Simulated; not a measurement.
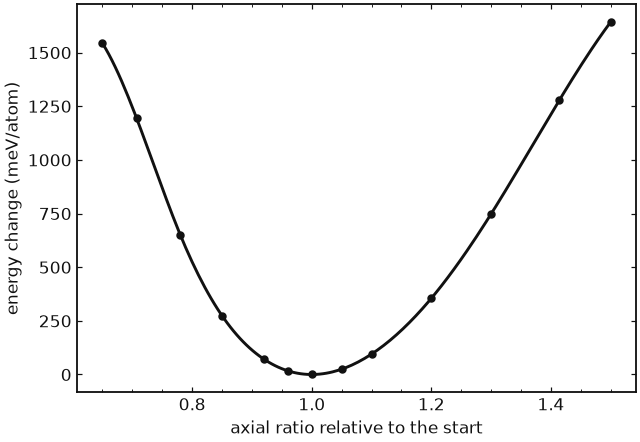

The plot gives the computed energy change against relative axial ratio.

Method: deformation of a crystal at fixed volume, lengths along the axis scaled against those across it, fractional coordinates fixed, by plane-wave density functional theory with PAW datasets, free energies less that of the undisturbed cell, pressure positive in compression; scalar-relativistic. Level: PBE, no spin polarisation.

> For which of these solids was it computed?
A. Mo, Im-3m (No. 229), 15.5 Å³/atom, path tetragonal
B. AlN, P6_3mc (No. 186), 10.4 Å³/atom, path axial
C. HfO₂, Fm-3m (No. 225), 11.2 Å³/atom, path tetragonal

C, HfO₂: energy change from 0 meV/atom to 1642 meV/atom. The others give: Mo, energy change from 0 meV/atom to 910 meV/atom; AlN, energy change from 0 meV/atom to 557 meV/atom.

For AlN, limits of the calculation: reference crystal is not relaxed; the atomic fractions, and in a volume scan the shape, are frozen while scaling, which makes layered, chain and framework solids too stiff.

For HfO₂, limits of the calculation: gap closes along the scan on a mesh chosen for the insulator; reference crystal is not relaxed.

For Mo, limits of the calculation: reference crystal is not relaxed.

Run times: 35 of the runs behind this (PBE single point) needed 1.8 to 7.1 s of wall time each (median 3.9 s), on one thread of various AMD EPYC, Arm Neoverse and Intel Xeon processors. Launch command: `dft run input.yaml --threads 1 --pin off --max-ram 2560MiB --backend cpu --events-out ev --progress --plain --runs-dir out`. The hosts were shared, so the times are rough. The program was a development build.
